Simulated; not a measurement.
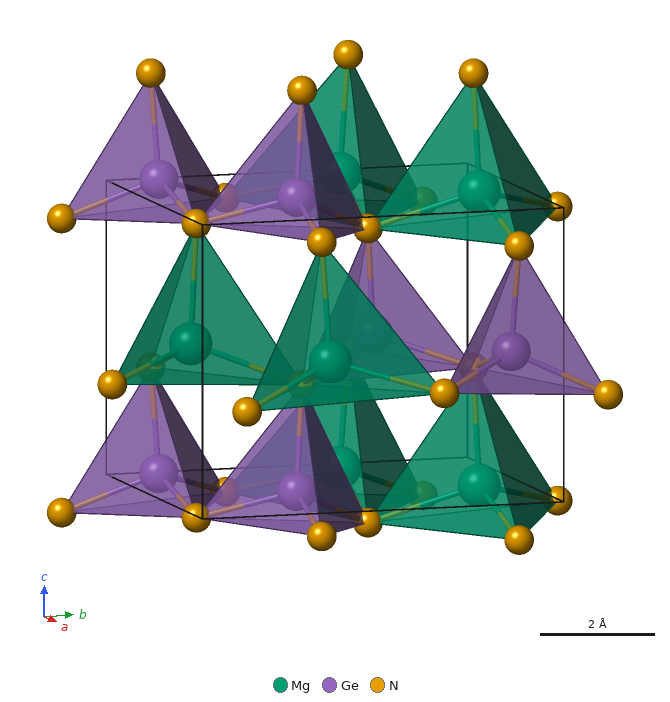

Figure 1. The structure (polyhedral view of the cell of the calculation, seen slightly off an axis; polyhedra are completed across the faces of the cell).

## Run report: MgGeN$_{2}$, single-point calculation (part 1 of 2)

System: MgGeN$_{2}$ (Pna2₁, 16 atoms in the cell).
Method: DFT PBE, spin-orbit coupling, plane waves, PAW.

The structure derives from a Materials Project entry.

Input
```yaml
crystal:
  lattice:
    - [5.553521456, 0.0, 0.0]
    - [0.0, 6.6655755797, 0.0]
    - [0.0, 0.0, 5.2272337702]
  atoms:
    - { symbol: Mg, position: [0.5851569341, 0.8766042812, 1.0002673505] }
    - { symbol: Mg, position: [0.9148430659, 0.3766042812, 0.5002673505] }
    - { symbol: Mg, position: [0.4148430659, 0.1233957188, 0.5002673505] }
    - { symbol: Mg, position: [0.0851569341, 0.6233957188, 1.0002673505] }
    - { symbol: Ge, position: [0.0735323287, 0.125805149, 0.0073971156] }
    - { symbol: Ge, position: [0.9264676713, 0.874194851, 0.5073971156] }
    - { symbol: Ge, position: [0.4264676713, 0.625805149, 0.5073971156] }
    - { symbol: Ge, position: [0.5735323287, 0.374194851, 0.0073971156] }
    - { symbol: "N", position: [0.6002683907, 0.8568265139, 0.404974231] }
    - { symbol: "N", position: [0.3997316093, 0.1431734861, 0.904974231] }
    - { symbol: "N", position: [0.8997316093, 0.3568265139, 0.904974231] }
    - { symbol: "N", position: [0.1002683907, 0.6431734861, 0.404974231] }
    - { symbol: "N", position: [0.560364907, 0.3927170981, 0.3673613029] }
    - { symbol: "N", position: [0.060364907, 0.1072829019, 0.3673613029] }
    - { symbol: "N", position: [0.939635093, 0.8927170981, 0.8673613029] }
    - { symbol: "N", position: [0.439635093, 0.6072829019, 0.8673613029] }
basis:
  ecutwfc: 420
kpoints:
  mp_grid: { grid: [4, 4, 6] }
  band_path:
    path:
      - [0.0, 0.0, 0.0]
      - [0.5, 0.0, 0.0]
      - [0.5, 0.5, 0.0]
      - [0.0, 0.5, 0.0]
      - [0.0, 0.0, 0.5]
      - [0.5, 0.0, 0.5]
      - [0.5, 0.5, 0.5]
      - [0.0, 0.5, 0.5]
    npoints: 1
hamiltonian:
  xc: pbe
scf:
  occupations: { method: gaussian, width: 0.02 }
  n_extra_bands: 22
output:
  eigenvalues: true
  write_density: true
  write_potential: true
  elf: true
  volumetric_format: npy
magnetization:
  noncollinear: true
  spin_orbit: true
```

Machine: 4 threads of Intel Xeon @ 2.90GHz (Ice Lake), 12 GiB of memory available, shared host.

Command:
```bash
dft run input.yaml --threads 4 --pin off --max-ram 10240MiB --backend cpu --events-out ev --progress --plain --runs-dir out
```

What the program printed
```
scf.n_extra_bands = 22 over 136 filled bands (N_el = 136.0): the run solves 158 bands
Engine: dft, x86_64-unknown-linux-gnu
Pseudopotentials: kind: paw_fr
Pseudopotential: Mg, paw_fr, valence charge 10, recommended cutoff 420 eV (normal), Mg.paw#standard-fr
Pseudopotential: Ge, paw_fr, valence charge 14, recommended cutoff 420 eV (normal), Ge.paw#standard-fr
Pseudopotential: N, paw_fr, valence charge 5, recommended cutoff 420 eV (normal), N.paw#standard-fr
Functional definition: PBE
  parameter kappa = 0.804
  parameter beta = 0.06672455060314922
  exchange = pbe_x(kappa = kappa, mu = beta*pi^2/3)
  correlation = pbe_c(beta = beta)
non-collinear run that drives no moment, with spin-orbit: no starting moment large enough to seed its density (crystal.atoms[].spin), no starting occupations that ask for one, no magnetisation constraint and no magnetic field, so the semilocal B_xc is pinned to zero
Crystal: 16 atoms, lattice volume = 193.499 Å³
Basis set: ecut = 420 eV, 3785 PW (Γ)
Bands: 158, of which v1, the nominal top of the filled ones, is band 136 counted from 1 (135 counted from 0)
Symmetry: 4 space group operations + 4 with time reversal
Magnetic group: BNS 33.145 (UNI 243), of the structure as read, at distance tolerance 5.8e-5 Å
k-points: 36 of 96 (time reversal used)
Projection manifold: j_resolved (fully-relativistic pseudo-atomic orbitals)
Non-local potential: Mg, projectors of the file, l = 0: 3, l = 1: 4, l = 2: 2
Non-local potential: Ge, projectors of the file, l = 0: 2, l = 1: 4, l = 2: 6, l = 3: 2
Non-local potential: N, projectors of the file, l = 0: 2, l = 1: 4, l = 2: 2
PAW form: soft (Blöchl's): semilocal exchange-correlation on the pseudo side does not see the compensation charge
PAW one-centre angular grid: Mg, 110 points (default); XC on 96 Gauss nodes
PAW one-centre angular grid: Ge, 590 points (default); XC on 64 Gauss nodes
PAW one-centre angular grid: N, 110 points (default); XC on 64 Gauss nodes
Initial density: superposition of atomic densities (chi_scale 0.1, normalization cell, long waves kept (reshape's long-wave potential 0.02 eV rms))
Initial wavefunctions: pseudopotential atomic-orbital guess
Functional: x = pbe(κ = 0.804, μ = 0.2195149727645171), c = pbe(β = 0.06672455060314922)
SCF iter   1: F=—  HF=-27963.052582 eV  |F-HF|=—  |Δ(HF+E_count)|=         —  Δρ=1.03e-1  dr2=2.36e1  dr2_m=0.00e0 (ungated)  ethr=3.10e-3  |M|=0.00e0 ∫|m|=0.00e0 μB  |m|>n=0.0e0 m-floor=0.0e0 τ_xc=0.0e0  β_m=0.30  ⟨swp⟩=6.4  Hψ=27793  notcnv=0  defer=115
preconditioner: auto → Resta (q_TF=auto, 2.573 Å⁻¹)  ε∞=3.2  [insulator: Δε(μ)=3.391 eV  Ē_g=18.326 eV  σ=0.020 eV  W_gap=1.00  n_scr=56 (ndim 8)  ℏωp=27.2 eV  f_vac=0.000  D(μ)=0.00/eV (n_scr^D=0)  ε∞_Penn≈3.2]
spin=Noncollinear: Resta preconditioning applied to the charge; magnetization (m_x, m_y, m_z) channels mix plain (no charge-response kernel on spin).
SCF iter   2: F=—  HF=-27958.079989 eV  |F-HF|=—  |Δ(HF+E_count)|=    4.97e0  Δρ=5.66e-2  dr2=6.47e0  dr2_m=0.00e0 (ungated)  ethr=3.10e-3  |M|=0.00e0 ∫|m|=0.00e0 μB  |m|>n=0.0e0 m-floor=0.0e0 τ_xc=0.0e0  β_m=0.45  ⟨swp⟩=2.2  Hψ=8920  notcnv=0  defer=568
SCF iter   3: F=—  HF=-27956.631319 eV  |F-HF|=—  |Δ(HF+E_count)|=    1.45e0  Δρ=2.22e-2  dr2=6.67e-1  dr2_m=0.00e0 (ungated)  ethr=3.10e-3  |M|=0.00e0 ∫|m|=0.00e0 μB  |m|>n=0.0e0 m-floor=0.0e0 τ_xc=0.0e0  β_m=0.66  ⟨swp⟩=2.8  Hψ=7628  notcnv=0  defer=568
SCF iter   4: F=—  HF=-27956.603776 eV  |F-HF|=—  |Δ(HF+E_count)|=   2.75e-2  Δρ=3.33e-3  dr2=2.66e-2  dr2_m=0.00e0 (ungated)  ethr=4.91e-4  |M|=0.00e0 ∫|m|=0.00e0 μB  |m|>n=0.0e0 m-floor=0.0e0 τ_xc=0.0e0  β_m=0.67  ⟨swp⟩=2.6  Hψ=7910  notcnv=0  defer=554
SCF iter   5: F=—  HF=-27956.609375 eV  |F-HF|=—  |Δ(HF+E_count)|=   5.60e-3  Δρ=1.50e-3  dr2=3.89e-3  dr2_m=0.00e0 (ungated)  ethr=1.96e-5  |M|=0.00e0 ∫|m|=0.00e0 μB  |m|>n=0.0e0 m-floor=0.0e0 τ_xc=0.0e0  β_m=0.77  ⟨swp⟩=2.0  Hψ=9116  notcnv=0  defer=554
SCF iter   6: F=—  HF=-27956.612453 eV  |F-HF|=—  |Δ(HF+E_count)|=   3.08e-3  Δρ=4.83e-4  dr2=3.43e-4  dr2_m=0.00e0 (ungated)  ethr=2.86e-6  |M|=0.00e0 ∫|m|=0.00e0 μB  |m|>n=0.0e0 m-floor=0.0e0 τ_xc=0.0e0  β_m=0.73  ⟨swp⟩=2.0  Hψ=9116  notcnv=0  defer=554
SCF iter   7: F=—  HF=-27956.612604 eV  |F-HF|=—  |Δ(HF+E_count)|=   1.50e-4  Δρ=1.66e-4  dr2=4.70e-5  dr2_m=0.00e0 (ungated)  ethr=2.52e-7  |M|=0.00e0 ∫|m|=0.00e0 μB  |m|>n=0.0e0 m-floor=0.0e0 τ_xc=0.0e0  β_m=0.79  ⟨swp⟩=2.0  Hψ=9742  notcnv=0  defer=554
SCF iter   8: F=—  HF=-27956.612627 eV  |F-HF|=—  |Δ(HF+E_count)|=   2.31e-5  Δρ=1.04e-4  dr2=2.20e-5  dr2_m=0.00e0 (ungated)  ethr=3.45e-8  |M|=0.00e0 ∫|m|=0.00e0 μB  |m|>n=0.0e0 m-floor=0.0e0 τ_xc=0.0e0  β_m=0.68  ⟨swp⟩=2.0  Hψ=7492  notcnv=0  defer=554
SCF iter   9: F=—  HF=-27956.612627 eV  |F-HF|=—  |Δ(HF+E_count)|=   5.77e-7  Δρ=2.17e-5  dr2=7.08e-7  dr2_m=0.00e0 (ungated)  ethr=1.62e-8  |M|=0.00e0 ∫|m|=0.00e0 μB  |m|>n=0.0e0 m-floor=0.0e0 τ_xc=0.0e0  β_m=0.84  ⟨swp⟩=2.0  Hψ=7190  notcnv=0  defer=554
SCF iter  10: F=-27956.612629 eV  HF=-27956.612629 eV  |F-HF|=6.23e-8  |Δ(HF+E_count)|=   1.34e-6  Δρ=5.15e-6  dr2=4.15e-8  dr2_m=0.00e0 (ungated)  ethr=7.35e-11  |M|=0.00e0 ∫|m|=0.00e0 μB  |m|>n=0.0e0 m-floor=0.0e0 τ_xc=0.0e0  ⟨swp⟩=11.2  Hψ=23175  notcnv=0
SCF 1 converged in 10 iterations: F = -27956.612629 eV  dr2 = 4.15e-8
  greatest PAW one-centre occupation: 1.000 electrons in one spin orbital (limit 2), on the Mg atom at site 3 (counted from 0), in its partial waves of l = 0
```

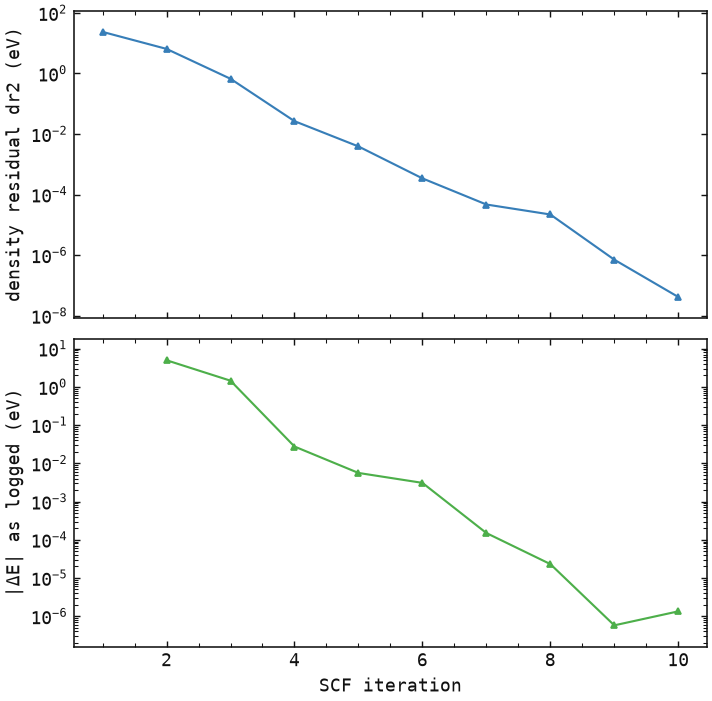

Figure 2. Convergence of the self-consistent field: density residual dr2 and size of the energy change against the SCF iteration. The residual falls at every step.

```
NSCF: frozen V_eff on 8 k-points
SCF converged after 10 iterations
Magnetization: |M| = 0.0000 μB,  M = (+0.0000, +0.0000, +0.0000) μB
Absolute magnetization: 0.0000 μB (∫|m|)
  site 0: m = (+0.0000, +0.0000, +0.0000) μB, |m| = 0.0000 μB  (R = 0.86 Å)
  site 1: m = (+0.0000, +0.0000, +0.0000) μB, |m| = 0.0000 μB  (R = 0.86 Å)
  site 2: m = (+0.0000, +0.0000, +0.0000) μB, |m| = 0.0000 μB  (R = 0.86 Å)
  site 3: m = (+0.0000, +0.0000, +0.0000) μB, |m| = 0.0000 μB  (R = 0.86 Å)
  site 4: m = (+0.0000, +0.0000, +0.0000) μB, |m| = 0.0000 μB  (R = 0.77 Å)
  site 5: m = (+0.0000, +0.0000, +0.0000) μB, |m| = 0.0000 μB  (R = 0.77 Å)
  site 6: m = (+0.0000, +0.0000, +0.0000) μB, |m| = 0.0000 μB  (R = 0.77 Å)
  site 7: m = (+0.0000, +0.0000, +0.0000) μB, |m| = 0.0000 μB  (R = 0.77 Å)
  site 8: m = (+0.0000, +0.0000, +0.0000) μB, |m| = 0.0000 μB  (R = 0.78 Å)
  site 9: m = (+0.0000, +0.0000, +0.0000) μB, |m| = 0.0000 μB  (R = 0.78 Å)
  site 10: m = (+0.0000, +0.0000, +0.0000) μB, |m| = 0.0000 μB  (R = 0.78 Å)
  site 11: m = (+0.0000, +0.0000, +0.0000) μB, |m| = 0.0000 μB  (R = 0.78 Å)
  site 12: m = (+0.0000, +0.0000, +0.0000) μB, |m| = 0.0000 μB  (R = 0.77 Å)
  site 13: m = (+0.0000, +0.0000, +0.0000) μB, |m| = 0.0000 μB  (R = 0.77 Å)
  site 14: m = (+0.0000, +0.0000, +0.0000) μB, |m| = 0.0000 μB  (R = 0.77 Å)
  site 15: m = (+0.0000, +0.0000, +0.0000) μB, |m| = 0.0000 μB  (R = 0.77 Å)
Free energy (F): -27956.612629 eV
Harris-Foulkes:  -27956.612629 eV  (|F-HF|=6.23e-8)
Internal energy: -27956.612629 eV  (E = F + TS)
E sigma→0 (E₀):  -27956.612629 eV
Fermi energy:    9.263419 eV
--- Per-component energies (eV) ---
  E_band       = -1742.117340
  E_kinetic    = 1802.517953
  E_local      = -16785.251879  (includes V_loc(G=0)·N_el)
  E_nonlocal   = 2438.165900
  E_hartree    = 6683.185020
  E_xc         = -902.642849
  E_vxc        = -1024.915192  (∫ρ·V_xc dr)
  E_paw        = -10282.565607  (= ΣΔE_a)
  E_vpaw       = -1539.004973  (= ΣTr[D̂ρ^β])
  E_aug_tail   = 0.001937  (compensation charges beyond the density's cutoff)
  E_ewald      = -10910.023104
  E_smearing   = -0.000000  (= −TS)
  E_closure    = 0.000000  (closes the sum)
  Σ components = -27956.612629   (vs F -27956.612629, Δ=0.00e0)
--- Band table (eV; the first three rows and the last of 36) ---
```

The run behind this (16 atoms in its input) took 2.2 min of wall time on 4 threads of Intel Xeon Platinum 8375C (Ice Lake). The machine was shared with other jobs. The program was a development build.
